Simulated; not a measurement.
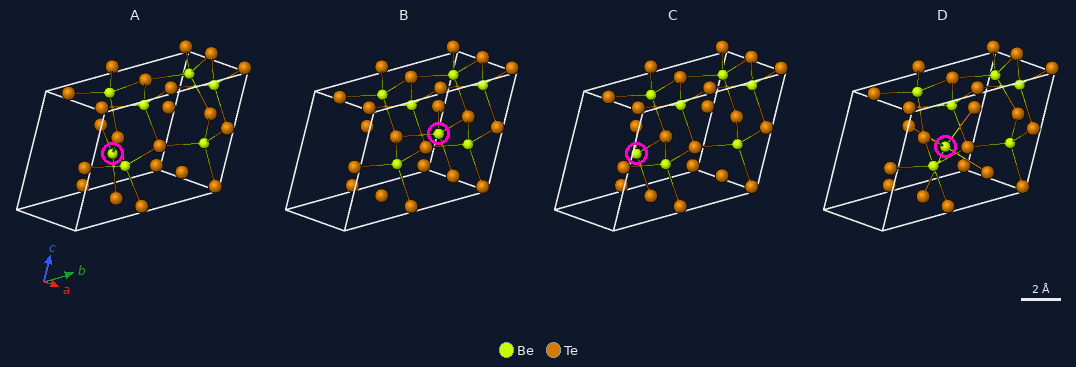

4 geometries from a converged minimum-energy path of a defect cell of composition Be$_{7}$Te$_{8}$ with a Be vacancy (15 atoms in the cell), shuffled. A ball-and-stick model of the reduced simulation cell (origin moved), seen slightly off an axis. The moving atom is ringed, with any periodic copies. Lengths and directions refer to the drawn axes. Bonds to atoms that aren't drawn are left out.

Theory: DFT, PAW plane waves, PBE. Run with plane-wave cutoff 420 eV; k-point mesh 2 × 2 × 2; cold smearing 0.0951 eV; 5 movable images; climbing image; force threshold 0.1 eV/Å; iteration limit 40.

Which of them lies highest in energy?

Answer. D. In order along the path, whose images run from 0 to 6: B (image 0, 0.00 eV), D (image 2, +0.90 eV), A (image 4, +0.45 eV), C (image 6, 0.00 eV). It is a vacancy jump: a nearby atom moves into the empty site and leaves its own site empty. A Be atom travels furthest, 3.94 Å from end to end, along −b, on a path that bends up to 0.75 Å away from the straight line. At the highest image its nearest neighbour (Te) is 2.46 Å away, against 2.41 Å at the start, and the surrounding atoms stand up to 0.65 Å off the mean of their end positions.

Limits of the set-up: the periodic images lie only 7.9 Å apart, so the values are limited by the cell's size.

The run took 7.8 min on 4 threads of Arm Neoverse V1, with other jobs on the host, peak memory 1.9 GiB.
